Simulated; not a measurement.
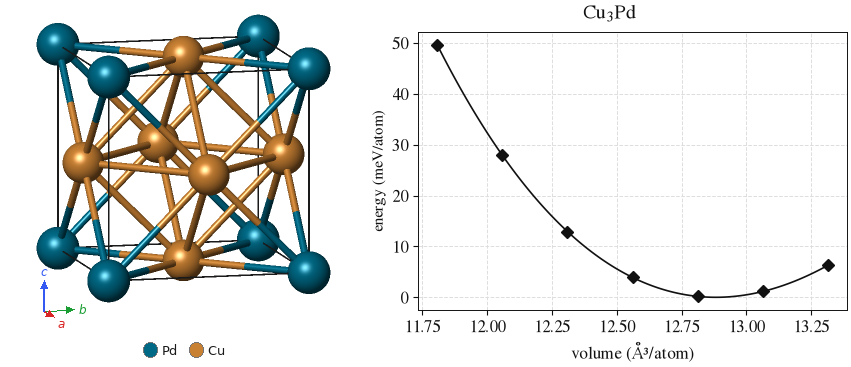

Plotted: energy against volume for Cu₃Pd, space group Pm-3m (No. 221). The conventional cell is drawn beside the plot.

Cell as given: a = 3.690 Å, b = 3.690 Å, c = 3.690 Å, α = 90.00°, β = 90.00°, γ = 90.00°; 4 atoms.

Computed with an electronic-structure code: plane-wave DFT, no spin polarisation; energies at scaled volumes of the given cell, shape and fractions fixed, counted from the fit's minimum, third-order Birch-Murnaghan fit. Level: PBE.

k mesh 7×7×7; occupations Fermi–Dirac; smearing width 0.05 eV; potentials built-in PAW; wave cutoff 420 eV; density cutoff 1680 eV.

This calculation gives: equilibrium volume 12.88 Å³/atom and bulk modulus 148 GPa.

Now Pd is replaced by Pt on all its sites, which gives Cu₃Pt in the same structure. The second calculation uses k mesh 7×7×7. Predict the effect.

The equilibrium volume rises from 12.88 to 12.97 Å³/atom (+0.7 %) and the bulk modulus rises from 148 to 168 GPa (+14 %).

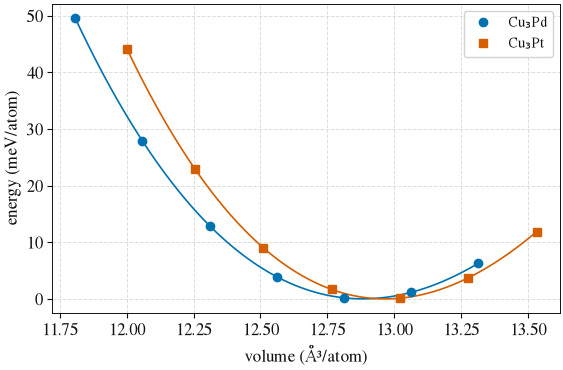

The two results together.

For Cu₃Pt, limits of the calculation: spin-orbit coupling left out, heavy elements.

V0 and the bulk modulus come from third-order Birch–Murnaghan fits.

Run times: of two timed runs behind this (PBE equation of state; inputs of 4 atoms), the shorter needed 10 s of wall time and the longer 11 s, on 2 threads of Arm Neoverse V1 or Arm Neoverse V2. The hosts were shared, so the times are rough. The program was a development build.
